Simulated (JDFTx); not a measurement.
## Geometry relaxation of AlNi (part 1 of 2)

AlNi (2 atoms in the cell), computed with Kohn-Sham DFT of a periodic cell, LDA, PseudoDojo-SR-PBE-0.5-standard, spin-polarised (JDFTx 1.7.0 (patched build)).

The structure derives from an entry of the Crystallography Open Database.

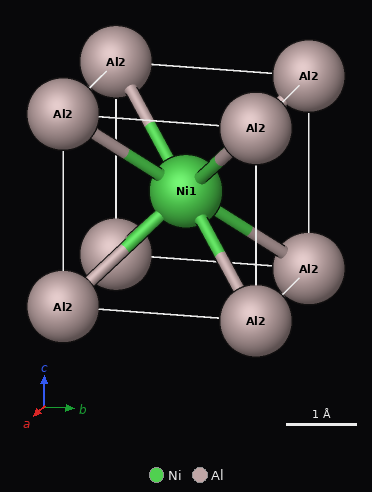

*The starting structure (ball-and-stick view of the cell of the calculation, seen slightly off an axis; atoms are numbered from 1 in the order of the input).*

Near neighbours in the crystal (not all of them lie inside the picture): Ni has 8 Al at 2.50 Å; Al has 8 Ni at 2.50 Å.

Input file:
```
include AlNi.lattice
coords-type Lattice
include AlNi.ionpos

ion-species pseudo/Ni.upf
ion-species pseudo/Al.upf
elec-cutoff 49 392
elec-ex-corr lda-PW
kpoint-folding 4 4 4
elec-smearing Fermi 0.0018374661
elec-n-bands 17
spintype z-spin
initial-magnetic-moments Ni 1
elec-initial-magnetization 1 no
electronic-SCF nIterations 100 energyDiffThreshold 1e-09
electronic-minimize nIterations 30 energyDiffThreshold 1e-7
forces-output-coords Cartesian
lattice-minimize nIterations 40 energyDiffThreshold 1e-6

dump-name run.$VAR
dump End Ecomponents EigStats BandEigs Kpoints Forces Stress ElecDensity Dtot
```

File AlNi.lattice:
```
lattice \
    5.4443009650     0.0000000000     0.0000000000 \
    0.0000000000     5.4443009650     0.0000000000 \
    0.0000000000     0.0000000000     5.4443009650
```

File AlNi.ionpos:
```
ion Ni     0.5000000000     0.5000000000     0.5000000000 1
ion Al     0.0000000000     0.0000000000     0.0000000000 1
```

Launched with:
```bash
jdftx -c 1 -i AlNi.in -o AlNi.out
```

Output:
```
*************** JDFTx 1.7.0 (patched build) ***************

Input parsed successfully to the following command list (including defaults):
[... the input with its defaults ...]

---------- Setting up symmetries ----------

Found 48 point-group symmetries of the bravais lattice
Found 48 space-group symmetries with basis
Applied RMS atom displacement 0 bohrs to make symmetries exact.

---------- Initializing the Grid ----------
R =
[       5.4443            0            0  ]
[            0       5.4443            0  ]
[            0            0       5.4443  ]
unit cell volume = 161.371
G =
[    1.15408          0          0  ]
[          0    1.15408          0  ]
[          0          0    1.15408  ]
Minimum fftbox size, Smin = [  52  52  52  ]
Chosen fftbox size, S = [  54  54  54  ]

---------- Initializing tighter grid for wavefunction operations ----------
R =
[       5.4443            0            0  ]
[            0       5.4443            0  ]
[            0            0       5.4443  ]
unit cell volume = 161.371
G =
[    1.15408          0          0  ]
[          0    1.15408          0  ]
[          0          0    1.15408  ]
Minimum fftbox size, Smin = [  36  36  36  ]
Chosen fftbox size, S = [  36  36  36  ]

---------- Exchange Correlation functional ----------
Initalized Slater LDA exchange.
Initalized Perdew-Wang LDA correlation.

---------- Setting up pseudopotentials ----------
Width of ionic core gaussian charges (only for fluid interactions / plotting) set to 0

Reading pseudopotential file 'pseudo/Ni.upf':
  'Ni' pseudopotential, 'PBE' functional
  WARNING: this pseudopotential is for another kind of functional than that of the calculation, 'lda-PW'.
  Generated using ONCVPSP code by D. R. Hamann
  18 valence electrons, 4 orbitals, 6 projectors, 1001 radial grid points, with lMax = 2
    3S    l: 0   occupation:  2.0   eigenvalue: -4.081355
    3P    l: 1   occupation:  6.0   eigenvalue: -2.623460
    3D    l: 2   occupation:  8.0   eigenvalue: -0.326118
    4S    l: 0   occupation:  2.0   eigenvalue: -0.207378
  Core radius for overlap checks: 1.60 bohrs.

Reading pseudopotential file 'pseudo/Al.upf':
  'Al' pseudopotential, 'PBE' functional
  WARNING: this pseudopotential is for another kind of functional than that of the calculation, 'lda-PW'.
  Generated using ONCVPSP code by D. R. Hamann
  3 valence electrons, 2 orbitals, 6 projectors, 1001 radial grid points, with lMax = 2
    3S    l: 0   occupation:  2.0   eigenvalue: -0.284914
    3P    l: 1   occupation:  1.0   eigenvalue: -0.099668
  Core radius for overlap checks: 1.74 bohrs.

Initialized 2 species with 2 total atoms.

Folded 1 k-points by 4x4x4 to 64 k-points.

---------- Setting up k-points, bands, fillings ----------
Reduced to 10 k-points under symmetry.
Computing the number of bands and number of electrons
Calculating initial fillings.
nElectrons:  21.000000   nBands: 17   nStates: 20

----- Setting up reduced wavefunction bases (one per k-point) -----
average nbasis = 2644.453 , ideal nbasis = 2643.714

---------- Setting up ewald sum ----------
Optimum gaussian width for ewald sums = 1.934998 bohr.
Real space sum over 1331 unit cells with max indices [  5  5  5  ]
Reciprocal space sum over 2197 terms with max indices [  6  6  6  ]

---------- Allocating electronic variables ----------
Initializing wave functions:  linear combination of atomic orbitals
Note: number of bands (17) exceeds available atomic orbitals (14)
Ni (M=1) pseudo-atom majority spin occupations:   s ( 1 0.5 )  p ( 3 )  d ( 5 )
Ni (M=1) pseudo-atom minority spin occupations:   s ( 1 0 )  p ( 3 )  d ( 4.5 )
Al pseudo-atom occupations:   s ( 2 )  p ( 1 )
	FillingsUpdate:  mu: +1.280342098  nElectrons: 21.000000  magneticMoment: [ Abs: 0.16000  Tot: +0.15623 ]
LCAOMinimize: Iter:   0  F: -163.7149054488305637  |grad|_K:  1.597e-02  alpha:  1.000e+00
	FillingsUpdate:  mu: +1.276813889  nElectrons: 21.000000  magneticMoment: [ Abs: 0.15624  Tot: +0.15247 ]
LCAOMinimize: Iter:   1  F: -163.7920890487208396  |grad|_K:  1.713e-02  alpha:  4.888e-02  linmin: -3.693e-02  cgtest:  8.838e-01
LCAOMinimize: 	Wrong curvature in test step, increasing alphaT to 1.466515e-01.
[... 54 lines of inner loops ...]
LCAOMinimize: Iter:  22  F: -166.1265406981381716  |grad|_K:  1.542e-05  alpha:  5.469e-01  linmin: -3.189e-05  cgtest: -7.951e-02
	FillingsUpdate:  mu: +0.550704114  nElectrons: 21.000000  magneticMoment: [ Abs: 0.09638  Tot: -0.07608 ]
LCAOMinimize: Iter:  23  F: -166.1265409399725570  |grad|_K:  2.614e-06  alpha:  3.521e-01  linmin:  2.925e-05  cgtest:  9.900e-02
LCAOMinimize: Converged (|Delta F|<1.000000e-06 for 2 iters).

--------- Lattice Minimization ---------

-------- Electronic minimization -----------
Will mix electronic density at each iteration.
	FillingsUpdate:  mu: +0.550704114  nElectrons: 21.000000  magneticMoment: [ Abs: 0.09638  Tot: -0.07608 ]
	FillingsUpdate:  mu: +0.536589730  nElectrons: 21.000000  magneticMoment: [ Abs: 0.09638  Tot: -0.07608 ]
SCF: Cycle:  0   F: -166.120591726952995   dF: +5.949e-03   |Residual|: 3.115e-01   |deigs|: 3.725e-01
	FillingsUpdate:  mu: +0.482514987  nElectrons: 21.000000  magneticMoment: [ Abs: 0.02604  Tot: +0.00526 ]
SCF: Cycle:  1   F: -166.075107267406253   dF: +4.548e-02   |Residual|: 3.045e-01   |deigs|: 9.285e-02
	FillingsUpdate:  mu: +0.502752374  nElectrons: 21.000000  magneticMoment: [ Abs: 0.01579  Tot: +0.00207 ]
SCF: Cycle:  2   F: -166.219771276005901   dF: -1.447e-01   |Residual|: 3.060e-02   |deigs|: 5.481e-02
	FillingsUpdate:  mu: +0.505137349  nElectrons: 21.000000  magneticMoment: [ Abs: 0.00884  Tot: -0.00046 ]
SCF: Cycle:  3   F: -166.219055976912813   dF: +7.153e-04   |Residual|: 3.086e-02   |deigs|: 3.772e-03
	FillingsUpdate:  mu: +0.502940227  nElectrons: 21.000000  magneticMoment: [ Abs: 0.00329  Tot: -0.00105 ]
SCF: Cycle:  4   F: -166.220072544778276   dF: -1.017e-03   |Residual|: 2.806e-03   |deigs|: 4.598e-03
	FillingsUpdate:  mu: +0.503111803  nElectrons: 21.000000  magneticMoment: [ Abs: 0.00117  Tot: +0.00024 ]
SCF: Cycle:  5   F: -166.220083096825334   dF: -1.055e-05   |Residual|: 1.087e-03   |deigs|: 3.691e-04
	FillingsUpdate:  mu: +0.503177811  nElectrons: 21.000000  magneticMoment: [ Abs: 0.00086  Tot: +0.00022 ]
SCF: Cycle:  6   F: -166.220084155250277   dF: -1.058e-06   |Residual|: 2.875e-04   |deigs|: 1.859e-04
	FillingsUpdate:  mu: +0.503143242  nElectrons: 21.000000  magneticMoment: [ Abs: 0.00021  Tot: +0.00003 ]
SCF: Cycle:  7   F: -166.220084522506198   dF: -3.673e-07   |Residual|: 1.091e-04   |deigs|: 1.013e-04
	FillingsUpdate:  mu: +0.503149181  nElectrons: 21.000000  magneticMoment: [ Abs: 0.00005  Tot: +0.00001 ]
SCF: Cycle:  8   F: -166.220084611968360   dF: -8.946e-08   |Residual|: 3.400e-05   |deigs|: 6.571e-05
	FillingsUpdate:  mu: +0.503150318  nElectrons: 21.000000  magneticMoment: [ Abs: 0.00003  Tot: -0.00000 ]
SCF: Cycle:  9   F: -166.220084640518962   dF: -2.855e-08   |Residual|: 1.665e-05   |deigs|: 4.599e-05
	FillingsUpdate:  mu: +0.503148670  nElectrons: 21.000000  magneticMoment: [ Abs: 0.00002  Tot: -0.00001 ]
SCF: Cycle: 10   F: -166.220084645581409   dF: -5.062e-09   |Residual|: 5.655e-06   |deigs|: 5.749e-05
	FillingsUpdate:  mu: +0.503149155  nElectrons: 21.000000  magneticMoment: [ Abs: 0.00001  Tot: -0.00000 ]
SCF: Cycle: 11   F: -166.220084647272529   dF: -1.691e-09   |Residual|: 3.389e-06   |deigs|: 1.679e-04
	FillingsUpdate:  mu: +0.503149107  nElectrons: 21.000000  magneticMoment: [ Abs: 0.00000  Tot: -0.00000 ]
SCF: Cycle: 12   F: -166.220084647607791   dF: -3.353e-10   |Residual|: 3.357e-06   |deigs|: 8.842e-05
	FillingsUpdate:  mu: +0.503149143  nElectrons: 21.000000  magneticMoment: [ Abs: 0.00001  Tot: -0.00000 ]
SCF: Cycle: 13   F: -166.220084647711673   dF: -1.039e-10   |Residual|: 2.343e-06   |deigs|: 4.987e-05
SCF: Converged (|Delta E|<1.000000e-09 for 2 iters).

Setting wave functions to eigenvectors of Hamiltonian
# Lattice vectors:
R =
[       5.4443            0            0  ]
[            0       5.4443            0  ]
[            0            0       5.4443  ]
unit cell volume = 161.371

# Strain tensor in Cartesian coordinates:
[            0            0            0  ]
[            0            0            0  ]
[            0            0            0  ]

# Stress tensor in Cartesian coordinates [Eh/a0^3]:
[  0.000254803            0            0  ]
[            0  0.000254803            0  ]
[            0            0  0.000254803  ]

# Ionic positions in lattice coordinates:
ion Ni   0.500000000000000   0.500000000000000   0.500000000000000 1
ion Al   0.000000000000000   0.000000000000000   0.000000000000000 1

# Forces in Cartesian coordinates:
force Ni   0.000000000000000  -0.000000000000000   0.000000000000000 1
force Al  -0.000000000000000   0.000000000000000  -0.000000000000000 1

# Energy components:
   Eewald =      -94.7255811224300430
       EH =       63.7387403146960949
     Eloc =     -170.2721576392002873
      Enl =      -25.8841984077164646
      Exc =      -22.2626324574018746
 Exc_core =        3.6550309841949109
       KE =       79.5311232204315246
-------------------------------------
     Etot =     -166.2196751074261556
       TS =        0.0004095402855300
-------------------------------------
        F =     -166.2200846477116727

LatticeMinimize: Iter:   0  F: -166.220084647711673  |grad|_K:  1.308e-02

#--- Lowdin population analysis ---
# oxidation-state Ni +0.511
# magnetic-moments Ni -0.000
# oxidation-state Al -0.310
# magnetic-moments Al +0.000

-------- Electronic minimization -----------
Will mix electronic density at each iteration.
	FillingsUpdate:  mu: +0.503149143  nElectrons: 21.000000  magneticMoment: [ Abs: 0.00000  Tot: -0.00000 ]
	FillingsUpdate:  mu: +0.505706189  nElectrons: 21.000000  magneticMoment: [ Abs: 0.00000  Tot: -0.00000 ]
SCF: Cycle:  0   F: -166.220246541671287   dF: -5.321e-05   |Residual|: 8.906e-04   |deigs|: 8.851e-05
	FillingsUpdate:  mu: +0.505542434  nElectrons: 21.000000  magneticMoment: [ Abs: 0.00002  Tot: -0.00000 ]
SCF: Cycle:  1   F: -166.220246068817943   dF: +4.729e-07   |Residual|: 1.420e-03   |deigs|: 3.053e-04
	FillingsUpdate:  mu: +0.505617386  nElectrons: 21.000000  magneticMoment: [ Abs: 0.00001  Tot: +0.00000 ]
SCF: Cycle:  2   F: -166.220247989971227   dF: -1.921e-06   |Residual|: 5.265e-04   |deigs|: 1.589e-04
	FillingsUpdate:  mu: +0.505639798  nElectrons: 21.000000  magneticMoment: [ Abs: 0.00002  Tot: +0.00000 ]
SCF: Cycle:  3   F: -166.220248034230536   dF: -4.426e-08   |Residual|: 3.618e-04   |deigs|: 8.356e-05
	FillingsUpdate:  mu: +0.505626285  nElectrons: 21.000000  magneticMoment: [ Abs: 0.00001  Tot: -0.00000 ]
SCF: Cycle:  4   F: -166.220248115867946   dF: -8.164e-08   |Residual|: 5.766e-05   |deigs|: 4.553e-05
	FillingsUpdate:  mu: +0.505619731  nElectrons: 21.000000  magneticMoment: [ Abs: 0.00001  Tot: +0.00000 ]
SCF: Cycle:  5   F: -166.220248105722504   dF: +1.015e-08   |Residual|: 1.419e-04   |deigs|: 2.958e-05
	FillingsUpdate:  mu: +0.505624191  nElectrons: 21.000000  magneticMoment: [ Abs: 0.00000  Tot: +0.00000 ]
SCF: Cycle:  6   F: -166.220248117268738   dF: -1.155e-08   |Residual|: 3.902e-05   |deigs|: 3.033e-05
	FillingsUpdate:  mu: +0.505624930  nElectrons: 21.000000  magneticMoment: [ Abs: 0.00000  Tot: +0.00000 ]
SCF: Cycle:  7   F: -166.220248118222059   dF: -9.533e-10   |Residual|: 1.370e-05   |deigs|: 2.751e-05
	FillingsUpdate:  mu: +0.505625524  nElectrons: 21.000000  magneticMoment: [ Abs: 0.00000  Tot: +0.00000 ]
SCF: Cycle:  8   F: -166.220248118413650   dF: -1.916e-10   |Residual|: 4.475e-06   |deigs|: 2.297e-05
SCF: Converged (|Delta E|<1.000000e-09 for 2 iters).

Setting wave functions to eigenvectors of Hamiltonian
LatticeMinimize: 	Wolfe criterion not satisfied: alpha: 1  (E-E0)/|gdotd0|: -0.955304  gdotd/gdotd0: 0.907944 (taking cubic step)

-------- Electronic minimization -----------
Will mix electronic density at each iteration.
	FillingsUpdate:  mu: +0.505625524  nElectrons: 21.000000  magneticMoment: [ Abs: 0.00000  Tot: -0.00000 ]
	FillingsUpdate:  mu: +0.510774835  nElectrons: 21.000000  magneticMoment: [ Abs: 0.00000  Tot: -0.00000 ]
SCF: Cycle:  0   F: -166.220521895977868   dF: -2.143e-04   |Residual|: 1.809e-03   |deigs|: 1.687e-04
	FillingsUpdate:  mu: +0.510441491  nElectrons: 21.000000  magneticMoment: [ Abs: 0.00002  Tot: -0.00000 ]
SCF: Cycle:  1   F: -166.220519919495729   dF: +1.976e-06   |Residual|: 2.876e-03   |deigs|: 6.151e-04
	FillingsUpdate:  mu: +0.510594080  nElectrons: 21.000000  magneticMoment: [ Abs: 0.00001  Tot: +0.00000 ]
SCF: Cycle:  2   F: -166.220527813624557   dF: -7.894e-06   |Residual|: 1.055e-03   |deigs|: 3.168e-04
	FillingsUpdate:  mu: +0.510639889  nElectrons: 21.000000  magneticMoment: [ Abs: 0.00003  Tot: +0.00000 ]
SCF: Cycle:  3   F: -166.220527991488495   dF: -1.779e-07   |Residual|: 7.275e-04   |deigs|: 1.594e-04
	FillingsUpdate:  mu: +0.510612138  nElectrons: 21.000000  magneticMoment: [ Abs: 0.00000  Tot: -0.00000 ]
SCF: Cycle:  4   F: -166.220528325404700   dF: -3.339e-07   |Residual|: 1.138e-04   |deigs|: 8.062e-05
	FillingsUpdate:  mu: +0.510598418  nElectrons: 21.000000  magneticMoment: [ Abs: 0.00001  Tot: +0.00000 ]
SCF: Cycle:  5   F: -166.220528279457540   dF: +4.595e-08   |Residual|: 2.964e-04   |deigs|: 4.329e-05
	FillingsUpdate:  mu: +0.510608038  nElectrons: 21.000000  magneticMoment: [ Abs: 0.00000  Tot: -0.00000 ]
SCF: Cycle:  6   F: -166.220528331002498   dF: -5.154e-08   |Residual|: 7.612e-05   |deigs|: 3.373e-05
	FillingsUpdate:  mu: +0.510609493  nElectrons: 21.000000  magneticMoment: [ Abs: 0.00000  Tot: -0.00000 ]
SCF: Cycle:  7   F: -166.220528334716874   dF: -3.714e-09   |Residual|: 2.550e-05   |deigs|: 2.013e-05
	FillingsUpdate:  mu: +0.510610747  nElectrons: 21.000000  magneticMoment: [ Abs: 0.00000  Tot: -0.00000 ]
SCF: Cycle:  8   F: -166.220528335380465   dF: -6.636e-10   |Residual|: 1.152e-05   |deigs|: 1.487e-05
	FillingsUpdate:  mu: +0.510610506  nElectrons: 21.000000  magneticMoment: [ Abs: 0.00000  Tot: -0.00000 ]
SCF: Cycle:  9   F: -166.220528335501797   dF: -1.213e-10   |Residual|: 9.565e-06   |deigs|: 1.618e-05
SCF: Converged (|Delta E|<1.000000e-09 for 2 iters).

Setting wave functions to eigenvectors of Hamiltonian
# Lattice vectors:
R =
[      5.42166            0            0  ]
[            0      5.42166            0  ]
[            0            0      5.42166  ]
unit cell volume = 159.367

# Strain tensor in Cartesian coordinates:
[  -0.00415782            0            0  ]
[            0  -0.00415782            0  ]
[            0            0  -0.00415782  ]

# Stress tensor in Cartesian coordinates [Eh/a0^3]:
[  0.000186599            0            0  ]
[            0  0.000186599            0  ]
[            0            0  0.000186599  ]

# Ionic positions in lattice coordinates:
ion Ni   0.500000000000000   0.500000000000000   0.500000000000000 1
ion Al  -0.000000000000000  -0.000000000000000  -0.000000000000000 1

# Forces in Cartesian coordinates:
force Ni   0.000000000000000  -0.000000000000000  -0.000000000000000 1
force Al   0.000000000000000   0.000000000000000  -0.000000000000000 1

# Energy components:
   Eewald =      -95.1210776602857919
       EH =       63.4850948074791788
     Eloc =     -169.6335333755358192
      Enl =      -25.8770757968239344
      Exc =      -22.2710102634816742
 Exc_core =        3.6550311190424156
       KE =       79.5424553824573906
-------------------------------------
     Etot =     -166.2201157871482451
       TS =        0.0004125483535644
-------------------------------------
        F =     -166.2205283355017968

LatticeMinimize: Iter:   1  F: -166.220528335501797  |grad|_K:  9.461e-03  alpha:  3.000e+00  linmin: -1.000e+00

#--- Lowdin population analysis ---
# oxidation-state Ni +0.511
# magnetic-moments Ni +0.000
# oxidation-state Al -0.309
# magnetic-moments Al -0.000
```
